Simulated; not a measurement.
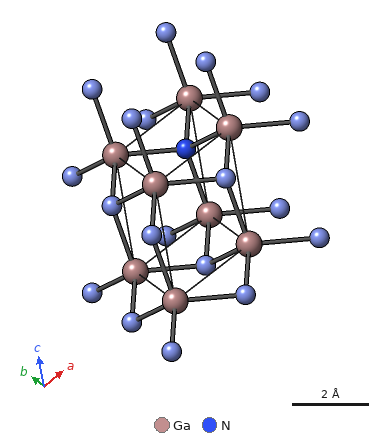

Ball-and-stick drawing of the structure, looking slightly off an axis. The simulation cell is drawn as a box. Every bond is drawn to its end, so some atoms lie outside the box, in fainter colours.

```
CELL_PARAMETERS angstrom
0.00000 2.27424 2.27424
2.27424 0.00000 2.27424
2.27424 2.27424 0.00000
ATOMIC_POSITIONS crystal
Ga 0.00000 0.00000 0.00000
N 0.75000 0.75000 0.75000
```

Electronic-structure method: unnamed code, DFT PBE, scalar-relativistic, plane waves, PAW. Parameters: a kinetic-energy cutoff of 420 eV, the zone sampled with 10×10×10 points, Gaussian smearing of 0.02 eV, no spin polarisation.

How charged are the atoms, by the Bader scheme?

Answer. Ga +1.54 e; N -1.54 e.

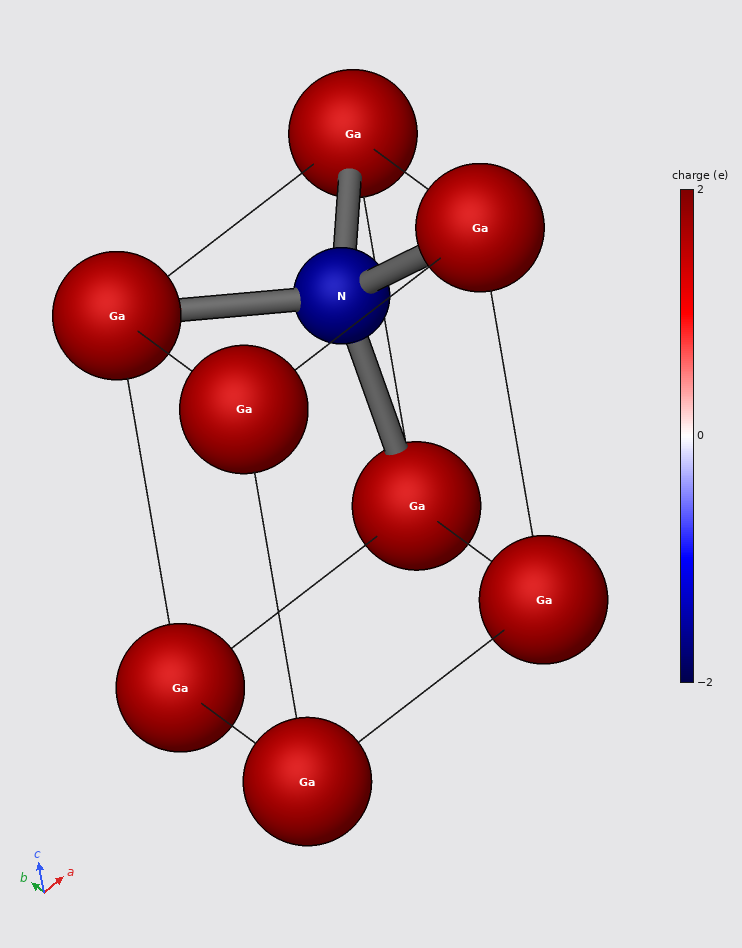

The atoms coloured by those charges.

It goes back to a structure listed in the Materials Project. Earlier steps of the study may have refined or changed the cell and positions. The program was used for an electronic-structure calculation on it.

Time and hardware: a run of the PBE single point behind this (2 atoms in its input) took 20 s on one thread of Arm Neoverse V2. Command: `dft run input.yaml --threads 1 --pin off --max-ram 2560MiB --backend cpu --events-out ev --progress --plain --runs-dir out`. The host was shared, and the program was a development build.
